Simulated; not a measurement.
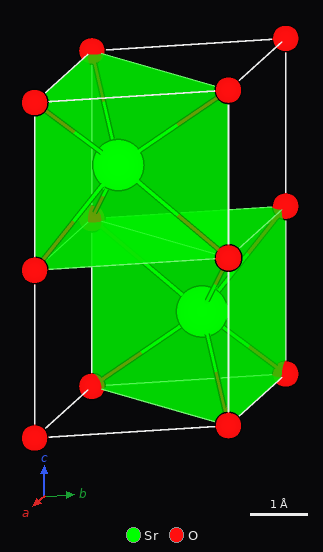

This is a symmetric starting cell of SrO. The picture is a polyhedral view of the cell of the calculation, seen slightly off an axis.

All numbers below come from DFT PBEsol, scalar-relativistic, plane waves, PAW. (plane-wave cutoff 420 eV; k-point mesh 9 × 9 × 6; occupations gaussian; smearing width 0.02 eV; no spin polarisation)

The variant: The cell is strained by −1.1 % along c and +1.9 % across it (volume +2.8 %), the atoms keeping their fractional coordinates. No relaxation follows. The starting cell wasn't computed here and needn't be at equilibrium, so the pressure needn't be due to the change alone.

> What is the effect?

The pressure is −4.2 GPa (not all of it need come from the change, since the unchanged cell can be under pressure at this level too). The principal stresses (compression positive) are −1.3 GPa along c and −5.7 GPa across it. All forces vanish by symmetry. Near-neighbour distances before and after: O–Sr 2.574 → 2.596 Å. The space group stays P6_3/mmc (No. 194).

The changed structure in the same view:

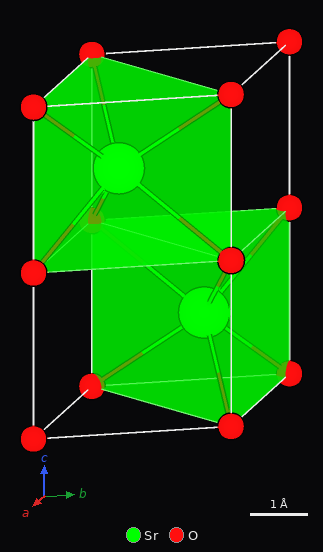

Time and hardware: the PBEsol single point behind this (4 atoms in its input) took 9.9 s on one thread (processor not recorded). The command was `dft run input.yaml --threads 1 --pin off --max-ram 1331MiB --backend cpu --events-out ev --progress --plain --runs-dir out`. The program was a development build.
